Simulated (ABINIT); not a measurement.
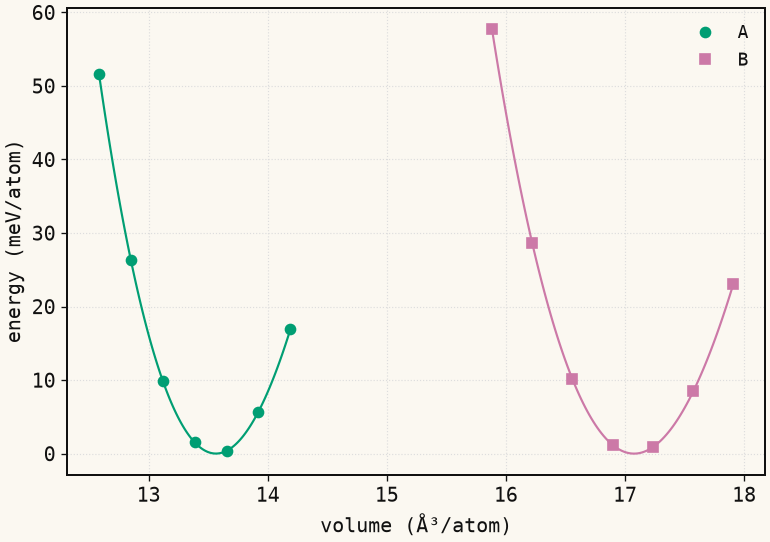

The figure compares two calculations of the energy against volume, each curve from its own zero. The first is for HfRu, space group Pm-3m (No. 221).

The cell holds 2 atoms.

Calculation (ABINIT 10.8.3): plane-wave DFT, no spin polarisation; energies at scaled volumes of the given cell, shape and fractions fixed, counted from the fit's minimum, third-order Birch-Murnaghan fit. Level: PBE.

- k mesh: 8×8×8
- occupations: Fermi–Dirac
- smearing width: 0.05 eV
- potentials: JTH PAW PBE v2.0
- wave cutoff: 517 eV
- program settings: ecut fine grid 1034.03 eV

In the second, Hf is replaced by Al on all its sites, which gives AlRu in the same structure. The second calculation uses wave cutoff 408.1708 eV and k mesh 9×9×9.

**Which of A and B is the second calculation, and what did the change do?**

A. The equilibrium volume falls from 17.08 to 13.56 Å³/atom (−21 %) and the bulk modulus rises from 197 to 204 GPa (+3.6 %).

For both, limits of the calculation: pressures at fixed basis lie under the slope of the energies.

V0 and the bulk modulus come from third-order Birch–Murnaghan fits.

Of two timed runs behind this (PBE equation of state; inputs of 2 atoms), the shorter took 48 s of wall time and the longer 1.7 min, on one thread of Arm Neoverse V1 or Arm Neoverse V2. Launch command: `abinit run.abi > log 2>&1`. The hosts were shared with other jobs.
